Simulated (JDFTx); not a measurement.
# A series of single points on ScPt

System: ScPt (Pm-3m, 2 atoms in the cell).
Method: Kohn-Sham DFT of a periodic cell, PBE, PseudoDojo-SR-PBE-0.5-standard, no spin polarisation (JDFTx 1.7.0 (patched build)).

The 7 runs differ only in the geometry, by an even scaling of the cell at fixed fractional positions. The structure derives from an entry of the Crystallography Open Database.

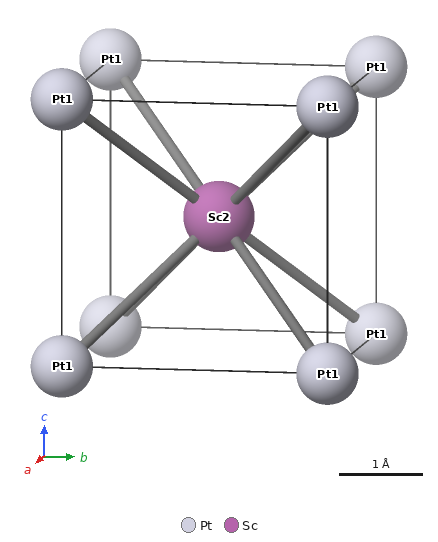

Figure 1. The structure of run 4 (ball-and-stick view of the cell of the calculation, seen slightly off an axis; atoms are numbered from 1 in the order of the input). An atom can appear more than once, as a periodic image.

## Input of run 4
```
lattice \
    6.1794044275     0.0000000000     0.0000000000 \
    0.0000000000     6.1794044275     0.0000000000 \
    0.0000000000     0.0000000000     6.1794044275
coords-type Lattice
ion Pt     0.0000000000     0.0000000000     0.0000000000 1
ion Sc     0.5000000000     0.5000000000     0.5000000000 1

ion-species pseudo/Pt.upf
ion-species pseudo/Sc.upf
elec-cutoff 42 336
elec-ex-corr gga-PBE
kpoint-folding 8 8 8
elec-smearing Fermi 0.0018374661
elec-n-bands 21
electronic-SCF nIterations 100 energyDiffThreshold 1e-09
electronic-minimize nIterations 30 energyDiffThreshold 1e-7
forces-output-coords Cartesian

dump-name run.$VAR
dump End Ecomponents EigStats BandEigs Kpoints Forces Stress ElecDensity Dtot KEdensity
```

Command:
```bash
jdftx -c 1 -i ScPt.in -o ScPt.out
```

Run 3 differs from it as follows:
```diff
-    6.1794044275     0.0000000000     0.0000000000 \
-    0.0000000000     6.1794044275     0.0000000000 \
-    0.0000000000     0.0000000000     6.1794044275
+    6.1379306650     0.0000000000     0.0000000000 \
+    0.0000000000     6.1379306650     0.0000000000 \
+    0.0000000000     0.0000000000     6.1379306650
```

## Results, with one run withheld

| run | volume per atom (Å³) | free energy per atom, from the lowest run given (meV) | pressure (GPa) |
| --- | --- | --- | --- |
| 1 | 16.434 | 67.57 | 15.03 |
| 2 | 16.784 | 39.12 | 11.08 |
| 3 | 17.133 | ? | ? |
| 4 | 17.483 | 6.07 | 4.25 |
| 5 | 17.833 | 0.00 | 1.31 |
| 6 | 18.182 | 0.04 | −1.34 |
| 7 | 18.532 | 5.56 | −3.72 |

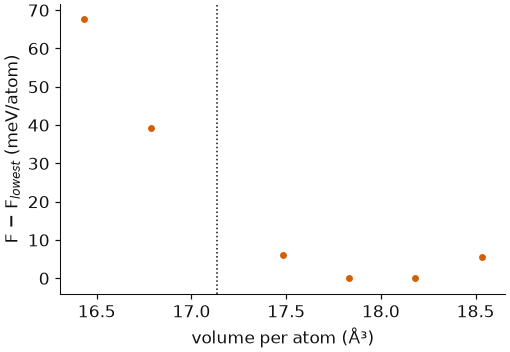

Figure 2. Free energy per atom of the runs given; the dotted line marks run 3.

Estimate the energy of run 3 from the others.

A cubic polynomial in V^(−2/3) (the Birch–Murnaghan form), fitted to the 6 runs given, misses them by at most 0.02 meV per atom. With x = V^(−2/3) − 0.14827 Å⁻², it reads F = 5.2492 + 4415.2 x + 8.1811e+05 x² + 1.392e+05 x³ (meV per atom). At run 3 it gives 18.91 meV per atom, and the run itself gives 18.87. The slope of the fit gives a pressure −dF/dV of 7.52 GPa there, and the run prints 7.51 GPa. The fit has its minimum at 18.005 Å³ per atom, where V d²F/dV² gives 137 GPa: the bulk modulus at this level, since symmetry fixes the shape and the positions.

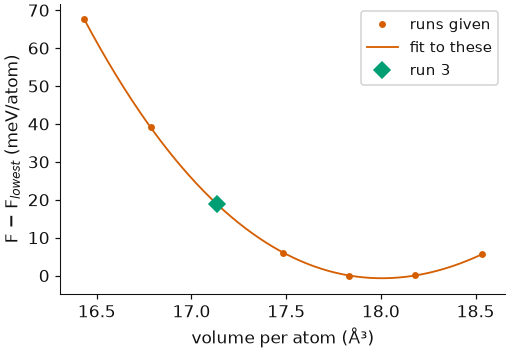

Figure 3. The fit and the withheld run.

## Some lines of the output (run 3)
```
[...]
unit cell volume = 231.242
     Etot =     -168.0338127562395982
        F =     -168.0343136007344071
	HOMO-LUMO gap: +0.000698
	Optical gap  : +0.000698 at state 3 ( [ +0.000000 +0.000000 +0.375000 ] spin 0 )
```

Notes: Spin–orbit coupling is left out, which matters for Pt.

Run times: 7 timed runs behind this (PBE equation of state; inputs of 2 atoms) needed 83 s to 2.1 min of wall time each (median 93 s), on one thread of Intel Xeon Platinum 8488C (Sapphire Rapids). The hosts were shared, so the times are rough.
